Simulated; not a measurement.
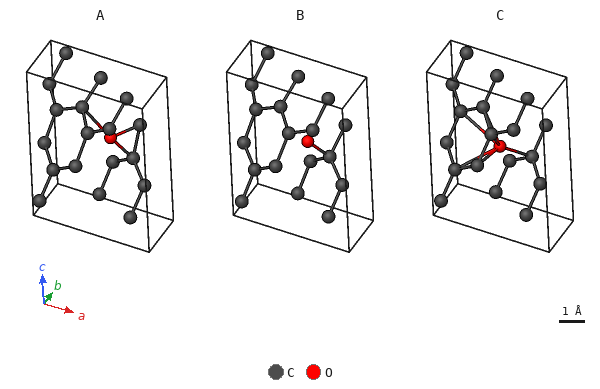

3 geometries from one relaxation of a defect cell of composition C18O (coarse preliminary run), in shuffled order. Style: ball-and-stick. Shown: the cell of the calculation (origin shifted), slightly off an axis.

Case: O interstitial, charge +0, atoms relaxed at the host's cell.

Theory: DFT PBE+D3(BJ), scalar-relativistic, plane waves, PAW. Set-up: plane-wave cutoff 420 eV; k-point mesh 1 × 1 × 1; occupations gaussian; smearing width 0.01 eV; no spin polarisation; atoms relaxed in a fixed cell; force threshold 0.025 eV/Å; at most 45 steps.

Put them in the order of the run, from the start to the converged end.

Answer. C, B, A. They are steps 0, 3, 15, at +3.036 eV per cell of the calculation, +0.559 eV per cell of the calculation relative to the last. Over 13 accepted moves (15 points after the start) the energy falls by 3.036 eV per cell of the calculation. Largest force component: 3.9 eV/Å at the start, 0.02 eV/Å at the end. The line search rejected the trial steps at points 9, 11 of the run, counted from 0. The O atom moves most: 0.66 Å roughly along [1 2 1]. By element the largest moves are O 0.66 Å, C 0.31 Å. The lattice vectors keep their values. Among the contacts that change: C–O 2.330 → 1.415 Å, C–O 1.969 → 2.714 Å, C–O 2.125 → 2.833 Å, C–O 1.903 → 2.513 Å. New near contacts form: C–O (2.33 → 1.41 Å). Among the angles between lasting bonds that change: C–C–C 120.0° → 123.4°, C–C–C 120.0° → 117.1°, C–C–C 120.0° → 117.7°. Cost: 6.5 s on 4 threads of Arm Neoverse V2 (shared host), peak memory 0.31 GiB.

Limits of the set-up: the periodic images lie only 5.1 Å apart, so the values are limited by the cell's size.
